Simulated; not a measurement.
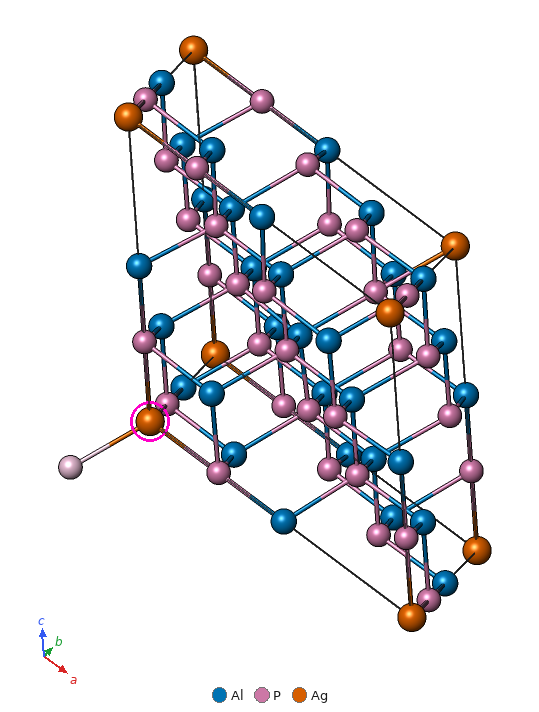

Crystal structure, ball-and-stick style, seen slightly off an axis. Lines trace the edges of the simulation cell. The neighbours of the ringed atom that lie outside the box are added in fainter colours.

Bond cut-offs: Ag–P up to 3.12 Å, Al–P up to 2.96 Å (cut-off distances).

The composition is Al16AgP16.

> Which atoms are bonded to Al?

Four P in a tetrahedral arrangement. Some metal-metal contacts may not be counted.

> What is the environment of the ringed atom?

It is the only silver atom in the cell, bonded to four P in a tetrahedral arrangement.

> What extended units do the bonds make?

The bonds build a three-dimensional framework.

Starting structure: a structure listed in the Materials Project, repeated into a supercell with a point defect put in. Later steps of the study changed the cell or its atoms. A calculation with the program used it as input.

A run of the PBEsol path search behind this (33 atoms in its input) took 6.6 min (wall time) on 4 threads of Arm Neoverse V2, with a peak memory of 2.5 GiB. The host was shared with other jobs. The program was a development build.
